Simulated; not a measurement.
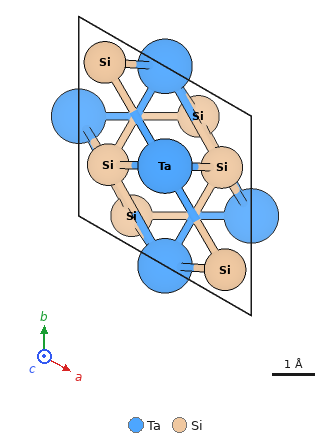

*The structure (ball-and-stick view of the cell of the calculation, along the c axis). An atom can appear more than once, as a periodic image.*

## Single-point calculation, with input and output: TaSi2

TaSi2 (9 atoms in the cell), computed with DFT PBEsol, scalar-relativistic, plane waves, PAW, no spin polarisation.

The structure derives from an entry of the Crystallography Open Database. It belongs to a series of runs on one base structure; here: mode 16 (300.4 1/cm) frozen in, largest displacement +0.100 A. Figures and captions count atoms from 1; the log counts them from 0 in places.

The input
```yaml
crystal:
  lattice:
    - [4.7608595319, 0.0, 0.0]
    - [-2.3804297659, 4.1230252985, 0.0]
    - [0.0, 0.0, 6.5557841497]
  atoms:
    - { symbol: Ta, position: [0.5, 0.0, 0.5] }
    - { symbol: Ta, position: [0.5, 0.5, 0.8315678653] }
    - { symbol: Ta, position: [0.0, 0.5, 0.1684321347] }
    - { symbol: Si, position: [0.1713945605, 0.342789121, 0.5] }
    - { symbol: Si, position: [0.8477714451, 0.1541795135, 0.8300221602] }
    - { symbol: Si, position: [0.6935919315, 0.8458204865, 0.1699778398] }
    - { symbol: Si, position: [0.8286054395, 0.657210879, 0.5] }
    - { symbol: Si, position: [0.1522285549, 0.8458204865, 0.8300221602] }
    - { symbol: Si, position: [0.3064080685, 0.1541795135, 0.1699778398] }
basis:
  ecutwfc: 420
kpoints:
  mp_grid: { grid: [12, 12, 6] }
hamiltonian:
  xc: pbesol
scf:
  occupations: { method: gaussian, width: 0.15 }
output:
  forces: true
  stress: true
  eigenvalues: true
  write_density: true
  write_potential: true
  elf: true
  volumetric_format: npy
```

Machine: 2 threads of Intel Xeon (Granite Rapids), 192 GiB of memory available, shared host.

Launched with:
```bash
dft run input.yaml --threads 2 --pin off --max-ram 5120MiB --backend cpu --events-out ev --progress --plain --runs-dir out
```

Log
```
Engine: dft, x86_64-unknown-linux-gnu
Pseudopotentials: kind: paw
Pseudopotential: Ta, paw, valence charge 13, recommended cutoff 420 eV (normal), Ta.paw
Pseudopotential: Si, paw, valence charge 4, recommended cutoff 420 eV (normal), Si.paw
Functional definition: PBEsol
  exchange = pbesol_x
  correlation = pbesol_c
Crystal: 9 atoms, lattice volume = 128.684 Å³
Basis set: ecut = 420 eV, 2523 PW (Γ), exchange–correlation on 64×64×90 points (8 copies of the dense FFT grid, shifted against one another)
Bands: 41, of which v1, the nominal top of the filled ones, is band 32 counted from 1 (31 counted from 0)
Symmetry: 4 space group operations
Space group: C222 (ITA 21), of the structure as read, at distance tolerance 5.0e-5 Å
k-points: 172 of 864 (time reversal used)
Non-local potential: Ta, projectors of the file, l = 0: 3, l = 1: 2, l = 2: 2, l = 3: 1
Non-local potential: Si, projectors of the file, l = 0: 2, l = 1: 2, l = 2: 2
PAW form: soft (Blöchl's): semilocal exchange-correlation on the pseudo side does not see the compensation charge
PAW frozen core: Ta, regenerated for the run's functional, and the local potential with it (the file was generated under x = pbe(κ = 0.804, μ = 0.2195149727645171), c = pbe(β = 0.06672455060314922))
PAW frozen core: Si, regenerated for the run's functional, and the local potential with it (the file was generated under x = pbe(κ = 0.804, μ = 0.2195149727645171), c = pbe(β = 0.06672455060314922))
PAW one-centre angular grid: Ta, 590 points (default); XC on 64 Gauss nodes
PAW one-centre angular grid: Si, 110 points (default); XC on 64 Gauss nodes
Initial density: superposition of atomic densities (neutral atoms: chi_scale 0, normalization atom), corrected by the library's trained network
Initial wavefunctions: pseudopotential atomic-orbital guess
Functional: x = pbesol(κ = 0.804, μ = 0.12345679012345678), c = pbesol(β = 0.046)
SCF iter   1: F=—  HF=-33153.571486 eV  |F-HF|=—  |Δ(HF+E_count)|=         —  Δρ=5.28e-3  dr2=4.67e-2  ethr=1.77e-3  ⟨swp⟩=6.8  Hψ=32719  notcnv=0
preconditioner: auto → Kerker (q_TF=auto, 2.422 Å⁻¹)  [metal: Δε(μ)=0.003 eV  Ē_g=7.396 eV  σ=0.150 eV  W_gap=0.01  n_scr=22 (ndim 8)  ℏωp=20.4 eV  f_vac=0.000  D(μ)=3.54/eV (n_scr^D=22)]
SCF iter   2: F=—  HF=-33153.564404 eV  |F-HF|=—  |Δ(HF+E_count)|=   7.08e-3  Δρ=2.62e-3  dr2=7.01e-3  ethr=7.41e-5  ⟨swp⟩=2.0  Hψ=9250  notcnv=0
SCF iter   3: F=—  HF=-33153.563710 eV  |F-HF|=—  |Δ(HF+E_count)|=   6.93e-4  Δρ=6.95e-4  dr2=4.35e-4  ethr=1.11e-5  ⟨swp⟩=2.1  Hψ=8389  notcnv=0
SCF iter   4: F=—  HF=-33153.563679 eV  |F-HF|=—  |Δ(HF+E_count)|=   3.14e-5  Δρ=8.99e-5  dr2=1.23e-5  ethr=6.91e-7  ⟨swp⟩=2.0  Hψ=9251  notcnv=0
SCF iter   5: F=—  HF=-33153.563633 eV  |F-HF|=—  |Δ(HF+E_count)|=   4.63e-5  Δρ=2.66e-5  dr2=1.97e-6  ethr=1.95e-8  ⟨swp⟩=2.0  Hψ=9931  notcnv=0
SCF iter   6: F=-33153.563632 eV  HF=-33153.563632 eV  |F-HF|=3.66e-8  |Δ(HF+E_count)|=   3.25e-7  Δρ=5.79e-6  dr2=5.80e-8  ethr=1.59e-10  ⟨swp⟩=13.2  Hψ=52749  notcnv=0
SCF 1 converged in 6 iterations: F = -33153.563632 eV  dr2 = 5.80e-8
  greatest PAW one-centre occupation: 1.000 electrons in one spin orbital (limit 2), on the Ta atom at site 0 (counted from 0), in its partial waves of l = 0
SCF converged after 6 iterations
Free energy (F): -33153.563632 eV
Harris-Foulkes:  -33153.563632 eV  (|F-HF|=3.66e-8)
Internal energy: -33153.523597 eV  (E = F + TS)
E sigma→0 (E₀):  -33153.543615 eV
Entropy (-TS):   -0.040035 eV (-4.448 meV/atom)
Fermi energy:    15.287456 eV
--- Per-component energies (eV) ---
  E_band       = -249.393440
  E_kinetic    = 1365.868268
  E_local      = -2330.858434  (includes V_loc(G=0)·N_el)
  E_nonlocal   = 205.744991
  E_hartree    = 891.943559
  E_xc         = -992.941328
  E_vxc        = -910.628583  (∫ρ·V_xc dr)
  E_paw        = -27812.749339  (= ΣΔE_a)
  E_vpaw       = -363.397658  (= ΣTr[D̂ρ^β])
  E_aug_tail   = 0.000452  (compensation charges beyond the density's cutoff)
  E_ewald      = -4481.362070
  E_core_change = 0.830303  (= ΣΔE_core)
  E_smearing   = -0.040035  (= −TS)
  E_closure    = 0.000000  (closes the sum)
  Σ components = -33153.563632   (vs F -33153.563632, Δ=0.00e0)
--- Forces (eV/Å), atoms counted from 1 ---
  atom   1  Ta     0.00000000     0.00000000    -0.00000000
  atom   2  Ta     0.00000000     0.00000000     0.67643883
  atom   3  Ta     0.00000000    -0.00000000    -0.67643883
  atom   4  Si    -0.00000000    -0.82159110    -0.00000000
  atom   5  Si    -0.47343295     0.22497921     0.17872788
  atom   6  Si    -0.47343295    -0.22497921    -0.17872788
  atom   7  Si     0.00000000     0.82159110     0.00000000
  atom   8  Si     0.47343295    -0.22497921     0.17872788
  atom   9  Si     0.47343295     0.22497921    -0.17872788
  max |Σ_I F_I| component: 1.11e-16 eV/Å
--- Stress (GPa, compression-positive) ---
        1.486019      -0.000000       0.000000
       -0.000000       0.128092      -0.000000
        0.000000       0.000000       0.178437
  P = ⅓ Tr σ = 0.5975 GPa (5.975 kbar)
--- Band table (eV; the first three rows and the last of 172) ---
  k-point 0: bands = ["-52.2890", "-52.2781", "-52.2037", "-19.0059", "-18.9748", "-18.9639", "-18.9323", "-18.8987", "-18.8259", "-18.7953", "-18.7781", "-18.7655", "1.8195", "5.1164", "5.1670", "8.6929", "9.2280", "9.2936", "9.4667", "9.5230", "10.4908", "11.3247", "11.4363", "11.7728", "12.4591", "12.6519", "12.6986", "13.0038", "13.0125", "13.0361", "13.0406", "13.8980", "15.9859", "18.2304", "18.3095", "18.7773", "18.8139", "18.8566", "19.1727", "19.2679", "19.2805"]
  k-point 1: bands = ["-52.2888", "-52.2784", "-52.2037", "-19.0179", "-18.9703", "-18.9458", "-18.9329", "-18.9008", "-18.8339", "-18.8015", "-18.7739", "-18.7634", "1.9292", "4.2695", "6.0053", "8.7852", "9.0947", "9.2160", "9.7128", "9.7973", "10.4690", "10.5129", "11.1044", "11.4972", "12.5273", "12.7880", "12.9469", "12.9834", "13.0614", "13.1209", "13.6590", "13.8654", "16.3583", "17.6235", "18.2906", "18.6474", "18.8465", "18.9223", "19.1767", "19.2614", "19.3923"]
  k-point 2: bands = ["-52.2884", "-52.2788", "-52.2037", "-19.0320", "-18.9591", "-18.9336", "-18.9164", "-18.9094", "-18.8448", "-18.8170", "-18.7723", "-18.7561", "2.2524", "3.4604", "6.7783", "8.9201", "9.0525", "9.1909", "9.5933", "10.0056", "10.4035", "10.4050", "10.5983", "10.9148", "12.4761", "12.7428", "12.8638", "12.9659", "13.1936", "13.2426", "13.8142", "15.0309", "16.9153", "17.7653", "17.9070", "18.3805", "18.7215", "18.8023", "19.0546", "19.2998", "19.3485"]
  k-point 171: bands = ["-52.2835", "-52.2831", "-52.2040", "-19.0380", "-19.0088", "-18.9674", "-18.8982", "-18.8819", "-18.8513", "-18.7903", "-18.7711", "-18.7589", "4.2178", "4.2750", "5.7759", "6.3636", "6.7992", "7.7771", "9.3747", "9.9607", "10.9927", "11.4279", "12.3078", "12.3376", "12.5815", "12.6120", "12.7923", "12.9611", "13.9262", "14.4855", "14.5943", "15.4002", "16.4532", "16.8043", "17.1568", "17.4880", "17.5995", "17.8554", "18.6211", "18.7478", "19.2227"]
```

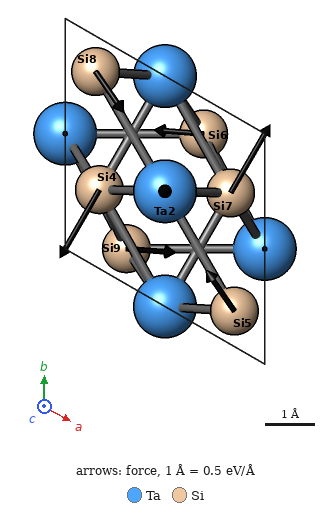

*Forces on the atoms as black arrows (ball-and-stick view of the cell of the calculation, along the c axis; atoms are numbered from 1 in the order of the input).*

The largest act on Si4, Si7 (0.82 eV/Å); Ta2, Ta3 (0.68 eV/Å); Si5, Si6, Si8, Si9 (0.55 eV/Å). The geometry is not a stationary point of this energy.

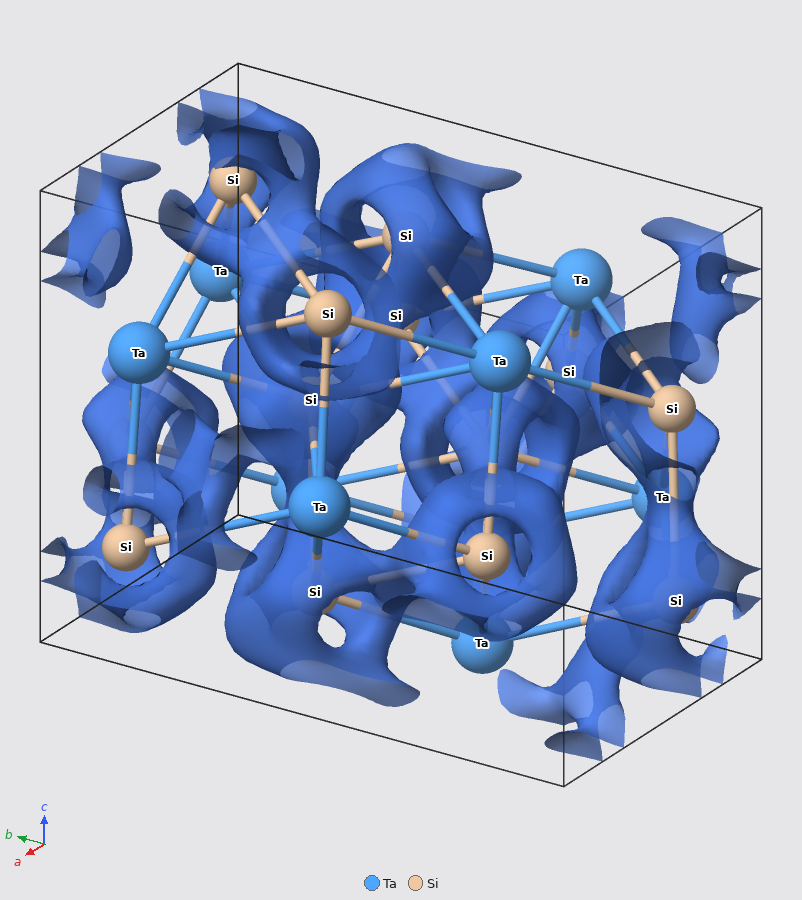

*Isosurface of the electron localisation function at 0.65 (blue), seen at an oblique angle. Only the valence region is drawn (cores and ρ < 0.01 e/Å³ removed). Sticks mark near contacts. The outline is the cell set on symmetry axes.*

The ELF exceeds this value in channels that run through the cell in one direction, counted in one cell of 18 atoms. Along the contacts the grid gives the following. Si–Si (2.53 Å): the ELF peaks at about 0.70 between the atoms. Ta–Si (2.56 Å): the ELF is about 0.40 at the midpoint. The plotted fields are those of the smooth pseudo-waves, so they aren't physical inside the PAW spheres.

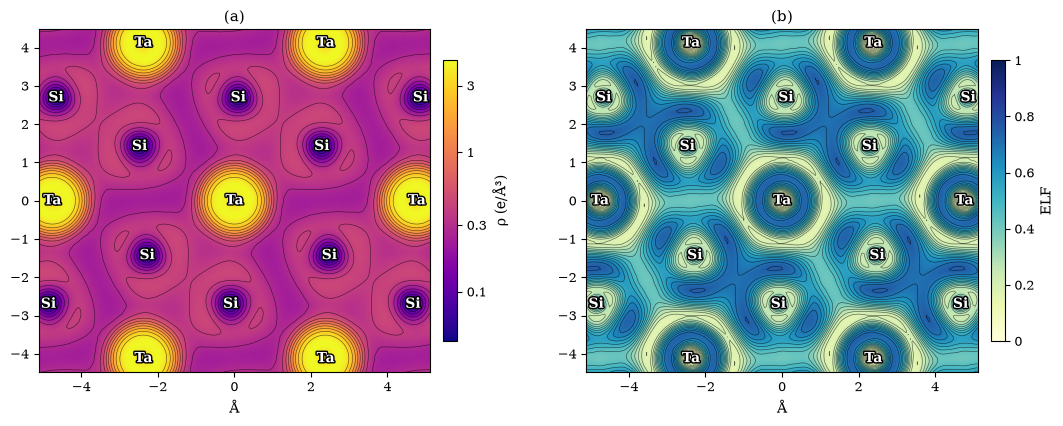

*(a) valence charge density (pseudo); (b) electron localisation function on the (001) plane of the conventional cell.*

Si–Si (2.53 Å): ρ is about 0.38 e/Å³ halfway, a local maximum along the line; the ELF peaks at about 0.70 between the atoms. Ta–Si (2.69 Å): ρ at the midpoint is about 0.36 e/Å³; the ELF is about 0.40 at the midpoint. Ta–Si (2.86 Å): the density is about 0.27 e/Å³ at the midpoint; the ELF is about 0.40 at the midpoint. Away from the nuclei the density in this plane falls to 0.23 e/Å³ at its lowest. The strong features right at Ta lie inside the PAW spheres (semicore, d or f shells) and say nothing about bonding.

Summary

- outcome: converged
- space group (tolerance 0.01 Å): C222 (21)
- electrons treated: 63
- free energy: −33153.5636 eV
- Fermi energy: 15.287 eV
- gap on the k-point mesh: none (metallic)
- pressure: 0.60 GPa
- largest force (length of the vector): 0.822 eV/Å
- wall time: 23 s (CPU time 46 s)
- peak memory: 0.88 GiB

Spin–orbit coupling is left out, which matters for Ta.
